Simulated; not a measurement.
## Phonon calculation, with input and output: AlGa₃N₄ (part 2 of 2)

Continued. System: AlGa₃N₄ (P-43m, 8 atoms in the cell). Method: DFT PBEsol, scalar-relativistic, plane waves, PAW, no spin polarisation; cutoff 420 eV, 6×6×6 k-mesh, fixed occupations. The structure derives from a Materials Project entry. It belongs to a series of runs on one base structure; here: phonon dispersion, density of states and thermodynamics.

Geometry of the input (Å; fractional positions):
```
4.4676  0.0000  0.0000
0.0000  4.4676  0.0000
0.0000  0.0000  4.4676
Al 0.0000  0.0000  0.0000
Ga 0.5000  0.5000  0.0000
Ga 0.5000  0.0000  0.5000
Ga 0.0000  0.5000  0.5000
N  0.7550  0.7550  0.2450
N  0.7550  0.2450  0.7550
N  0.2450  0.7550  0.7550
N  0.2450  0.2450  0.2450
```

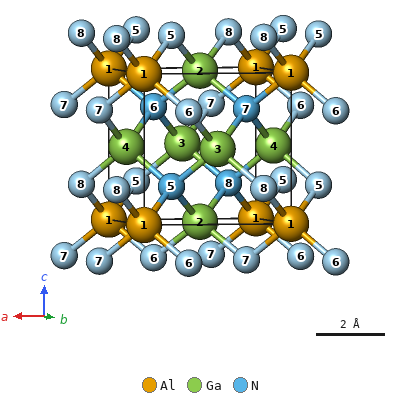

The structure (ball-and-stick view of the cell of the calculation, seen at an oblique angle; neighbours outside the cell are drawn fainter; atoms are numbered from 1 in the order of the input). An atom can appear more than once, as a periodic image.

**What the program printed, continued**
```
  k-point 2: bands = ["-6.3625", "-5.6875", "-5.5262", "-5.5262", "-4.2506", "-4.2478", "-4.2478", "-4.1962", "-4.1476", "-4.1468", "-4.1468", "-4.1426", "-4.0439", "-4.0418", "-4.0123", "-3.9855", "-3.4163", "-2.3598", "-2.3598", "3.2368", "3.5807", "4.5049", "5.4657", "5.6749", "5.6749", "5.7379", "6.9614", "6.9614", "6.9746", "8.2186", "8.2186", "13.1071", "13.3433", "14.1611", "14.1611", "16.0475", "16.9210", "17.5909", "18.7199"]
  k-point 111: bands = ["-5.8582", "-5.6616", "-5.6616", "-5.6616", "-4.2749", "-4.2749", "-4.2749", "-4.2013", "-4.2013", "-4.0856", "-4.0856", "-4.0856", "-3.9846", "-3.9846", "-3.9846", "-3.0810", "-3.0810", "-3.0810", "-2.6134", "1.9602", "1.9602", "1.9602", "2.5774", "7.9086", "7.9086", "7.9086", "8.1520", "8.1520", "8.2214", "8.2214", "8.2214", "13.8261", "13.8261", "13.8261", "15.0871", "17.8162", "17.8162", "17.8162", "18.2100"]
--- Phonons (Γ-DFPT): 4 representative perturbations + reference, on 112 of 216 k-points (Σ response iterations 14) ---
  k mesh reduced under 1 symmetry operation, with k and −k counted as one. Each operation leaves every solved perturbation unchanged. A smaller set is not considered because the run solves the response to a homogeneous field
  ASR residual: 6.252e-5 → 0.000e0 eV/Å²; symmetrization residual: 2.557e-6 eV/Å²
  ASR residual per site (eV/Å²): 6.25e-5 2.60e-5 2.60e-5 2.60e-5 1.08e-5 1.08e-5 1.08e-5 1.08e-5
  Γ frequencies (cm⁻¹): 0.00 0.00 0.00 188.51 188.51 188.51 232.06 232.06 232.06 409.13 409.13 409.13 559.14 559.14 559.14 594.20 594.20 594.20 650.58 650.58 650.58 671.22 671.22 691.57
  ε∞ (high-frequency dielectric tensor):
        5.568053     0.000000     0.000000
        0.000000     5.568053    -0.000000
        0.000000    -0.000000     5.568053
  ε⁰ (static dielectric tensor: ions relaxed, cell fixed):
        9.923378    -0.000000    -0.000000
       -0.000000     9.923378    -0.000000
       -0.000000    -0.000000     9.923378
  ε⁰ − ε∞ (ionic part):
        4.355326    -0.000000    -0.000000
       -0.000000     4.355326    -0.000000
       -0.000000    -0.000000     4.355326
  softest optical mode at Γ: 188.51 cm⁻¹; the repairs (sum rule, projections) moved no ω² at Γ by more than (1.35 cm⁻¹)²
  Born effective charges Z* (e; rows j = field, columns β = displacement):
    site 0:
         2.56225    0.00000    0.00000
        -0.00000    2.56225   -0.00000
         0.00000   -0.00000    2.56225
    site 1:
         2.59751    0.00000    0.00000
        -0.00000    2.59751   -0.00000
         0.00000   -0.00000    2.69996
    site 2:
         2.59751    0.00000    0.00000
        -0.00000    2.69996   -0.00000
         0.00000   -0.00000    2.59751
    site 3:
         2.69996    0.00000    0.00000
        -0.00000    2.59751   -0.00000
         0.00000   -0.00000    2.59751
    site 4:
        -2.61431    0.05425   -0.05425
         0.05425   -2.61431   -0.05425
        -0.05425   -0.05425   -2.61431
    site 5:
        -2.61431   -0.05425    0.05425
        -0.05425   -2.61431   -0.05425
         0.05425   -0.05425   -2.61431
    site 6:
        -2.61431   -0.05425   -0.05425
        -0.05425   -2.61431    0.05425
        -0.05425    0.05425   -2.61431
    site 7:
        -2.61431    0.05425    0.05425
         0.05425   -2.61431    0.05425
         0.05425    0.05425   -2.61431
  Z* charge neutrality: 2.792e-3 e pre-enforcement
  solved inside a basis spanned on kpoints, on 6×6×6 k-points, its susceptibility summed on 10×10×10: ε∞ is read to err by 2.0e-2, Z* by 1.4e-2 e (field_mesh: kpoints solves on kpoints); Z* is corrected for what the basis lacks
  optical modes at Γ without the LO–TO term, one row a degenerate level:
      ω (cm⁻¹)  modes    IR ((D/Å)²/amu)
        188.51      3             0.0000
        232.06      3             0.3985
        409.13      3             6.0815
        559.14      3           131.4268
        594.20      3             0.0000
        650.58      3            34.7684
        671.22      2             0.0000
        691.57      1             0.0000
  optical modes at Γ + LO–TO along q̂ = [1.0000, 0.0000, 0.0000]:
      ω (cm⁻¹)  modes    IR ((D/Å)²/amu)
        188.51      3             0.0000
        232.06      2             0.2657
        232.70      1             0.0353
        409.13      2             4.0544
        413.33      1             0.3149
        559.14      2            87.6179
        594.20      3             0.0000
        624.25      1             3.0599
        650.58      2            23.1790
        671.22      2             0.0000
        691.57      1             0.0000
        767.93      1            54.1483
  optical modes at Γ + LO–TO along q̂ = [0.0000, 1.0000, 0.0000]:
      ω (cm⁻¹)  modes    IR ((D/Å)²/amu)
        188.51      3             0.0000
        232.06      2             0.2657
        232.70      1             0.0353
        409.13      2             4.0544
        413.33      1             0.3149
        559.14      2            87.6179
        594.20      3             0.0000
        624.25      1             3.0599
        650.58      2            23.1790
        671.22      2             0.0000
        691.57      1             0.0000
        767.93      1            54.1483
  optical modes at Γ + LO–TO along q̂ = [0.0000, 0.0000, 1.0000]:
      ω (cm⁻¹)  modes    IR ((D/Å)²/amu)
        188.51      3             0.0000
        232.06      2             0.2657
        232.70      1             0.0353
        409.13      2             4.0544
        413.33      1             0.3149
        559.14      2            87.6179
        594.20      3             0.0000
        624.25      1             3.0599
        650.58      2            23.1790
        671.22      2             0.0000
        691.57      1             0.0000
        767.93      1            54.1483
--- Phonons (arbitrary-q DFPT): 4 irreducible q on the 2×2×2 mesh ---
  q = [0.0000, 0.0000, 0.0000] (star 1, of the zone-centre solve; hermiticity 2.54e-7, symmetrization 1.27e-7): -0.00 0.00 0.00 188.51 188.51 188.51 232.06 232.06 232.06 409.13 409.13 409.13 559.14 559.14 559.14 594.20 594.20 594.20 650.58 650.58 650.58 671.22 671.22 691.57
  q = [0.0000, 0.0000, -0.5000] (star 3, 9 solved perturbations in 580 linear systems a pass and spin channel, the states on 112 of 216 k-point pairs; hermiticity 1.14e-7, symmetrization 9.17e-13): 148.78 148.78 168.26 168.26 206.28 220.01 227.85 259.53 259.53 343.63 377.78 377.78 570.68 570.68 594.77 594.77 617.90 634.98 650.41 650.41 663.92 673.81 709.61 760.77
  q = [0.0000, -0.5000, -0.5000] (star 3, 9 solved perturbations in 580 linear systems a pass and spin channel, the states on 112 of 216 k-point pairs; hermiticity 1.04e-7, symmetrization 2.05e-13): 145.63 147.33 167.22 167.22 210.11 215.62 215.62 266.06 278.27 356.41 371.31 371.31 556.24 562.02 587.36 587.36 619.96 624.24 651.14 651.14 688.08 688.08 689.78 728.05
  q = [-0.5000, -0.5000, -0.5000] (star 1, 4 solved perturbations in 212 linear systems a pass and spin channel, the states on 112 of 216 k-point pairs; hermiticity 4.92e-8, symmetrization 3.22e-12): 133.73 133.73 133.73 138.35 138.35 172.28 172.28 172.28 332.11 415.16 415.16 415.16 555.42 555.42 555.42 557.10 557.10 631.05 631.05 631.05 685.34 685.34 685.34 701.06
  sum rule: each row above includes the acoustic sum rule's correction from the zone centre's row sums; it moved no ω² by more than (0.79 cm⁻¹)²
  mesh force constants: q→R imaginary residual 6.58e-18; ASR residual 6.252e-5 → 0.000e0 eV/Å²; symmetrization residual 1.776e-14 eV/Å²
  interpolated dispersion: 51 rows × 24 modes
  density of states and harmonic sums: on the 14×14×14 q-mesh, interpolated from the force constants of a 2×2×2 supercell (with the dipole–dipole term)
  largest difference from the sums on the solved wave vectors: F 7.03e-2 eV, S 1.03e-4 and C_V 3.18e-5 eV/K
  zero-point energy: 0.650556 eV/cell   skipped modes (ω ≤ 0): 3   left out of the sums: 4.56e-5 of the cell's modes: C_V's classical limit lies that fraction below 3 k_B per atom; for a crystal, a wire or a layer, F and S can be off by more, and a phonons.interpolated_qmesh denser along its periods is the remedy for the sampling
```

**File phthermo.tsv**
```
# format = dft-phthermo/1
# interpolated_qmesh = 14 14 14
# force_constants_supercell = 2 2 2
# non_analytic_term = included (the dipole-dipole term of the run's Born effective charges and high-frequency dielectric tensor (where they are solved with the displacements' responses and are means over more operations than the force constants, of those that the k mesh gives, averaged as the force constants are; where they are of points inside a basis, what they differ from the k mesh's own by stays in what lies between the sampled wave vectors) is in the interpolated dynamical matrix, and no dipole-quadrupole or higher term is, so what lies between sampled wave vectors stays as converged as the mesh, the term itself as its tensors are in theirs, and near GAMMA the transverse optical and acoustic branches of a crystal with a site that is no centre of inversion can stay off; a row of a path at GAMMA holds the limit along its piece of the path (the whole path, where it does not jump; a piece that never leaves GAMMA stands at zero macroscopic field), a row of a mesh at GAMMA stands at zero macroscopic field with that point's weight, and on a cell with vacuum the term is the periodic stack's, or with phonons.isolated the sheet's or wire's own, and can move a branch further from a solve)
# zero_point_energy_ev = 6.5055614765e-1
# n_skipped_modes = 3
# share_of_modes_left_out = 4.5553935860e-5
# rigid_motions_known_by = declared
# t_k	f_vib_ev	s_ev_per_k	c_v_ev_per_k
0.0000	6.5055614765e-1	0.0000000000e0	0.0000000000e0
100.0000	6.4351725794e-1	2.3904664457e-4	4.7472646302e-4
200.0000	5.9448443637e-1	7.4795990407e-4	1.0353662701e-3
300.0000	4.9434747325e-1	1.2472836428e-3	1.4214357580e-3
400.0000	3.4696359732e-1	1.6899490347e-3	1.6459907743e-3
500.0000	1.5837097398e-1	2.0725377457e-3	1.7767373838e-3
600.0000	-6.5843745989e-2	2.4041157467e-3	1.8568533570e-3
700.0000	-3.2108174115e-1	2.6945155444e-3	1.9086911661e-3
800.0000	-6.0364593284e-1	2.9518252872e-3	1.9438739259e-3
900.0000	-9.1055378961e-1	3.1822959678e-3	1.9687311844e-3
1000.0000	-1.2393711125e0	3.3907099555e-3	1.9868917432e-3
```

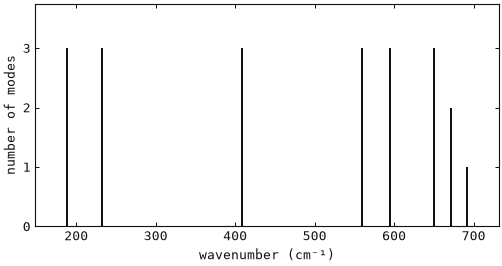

Optical phonons at the zone centre (no LO–TO term); neighbouring modes closer than 3 cm⁻¹ are counted in one stick. 21 modes from 189 to 692 cm⁻¹, none imaginary.

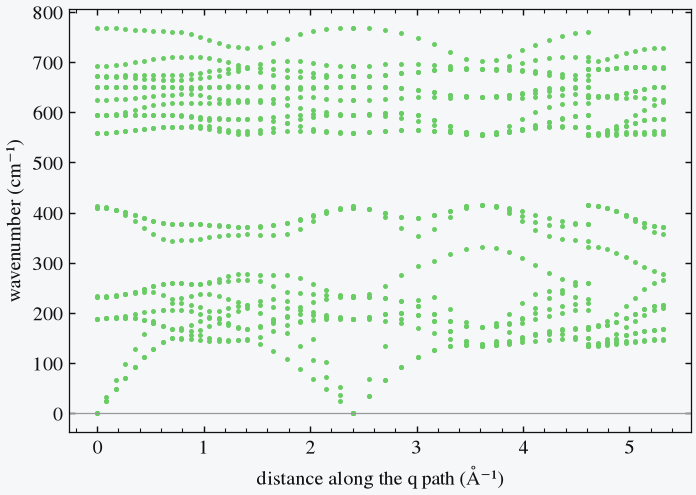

Phonon frequencies along the path of the input (imaginary ones negative). The highest is 768 cm⁻¹; no branch is clearly imaginary on this path.

**Results in brief**

| quantity | value |
| --- | --- |
| outcome | converged |
| space group (tolerance 0.01 Å) | P-43m (215) |
| electrons treated | 62 |
| free energy | −13274.4094 eV |
| Fermi energy | 8.906 eV |
| gap on the k-point mesh | 2.29 eV |
| ε∞ (xx, yy, zz) | 5.57, 5.57, 5.57 |
| Born charges (mean of the diagonal) | all 3 Ga atoms (2.63 e); all 4 N atoms (−2.61 e); Al1 (2.56 e) |
| wall time | 1.9 min (CPU time 7.1 min) |
| peak memory | 2 GiB |

**Remarks**

Notes on the run: the k-point mesh is coarse for the field response.

Hardware used: 4 threads of Intel Xeon 6975P-C (Granite Rapids). The host was shared, and the program was a development build.
